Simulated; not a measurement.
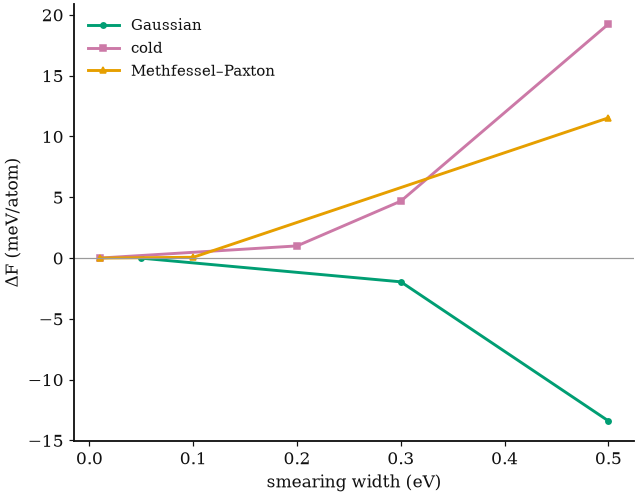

Free energy against smearing width for several smearing schemes.
- system: TiO (P-6m2, 2 atoms in the cell; far from its equilibrium volume)
- method: DFT PBEsol, scalar-relativistic, plane waves, PAW; cutoff 420 eV, 18×18×14 k-mesh
ΔF is counted from the tetrahedron result.

How far does each scheme shift the free energy at its largest width?

Gaussian smearing: −13 meV/atom at 0.5 eV. Cold smearing: 19 meV/atom at 0.5 eV. Methfessel–Paxton smearing: 12 meV/atom at 0.5 eV.

Time and hardware: 11 timed runs behind this (PBEsol single point) took 7.3 to 14 s of wall time each (median 8.1 s), on one thread of Intel Xeon Platinum 8375C (Ice Lake). Shared hosts; development build.
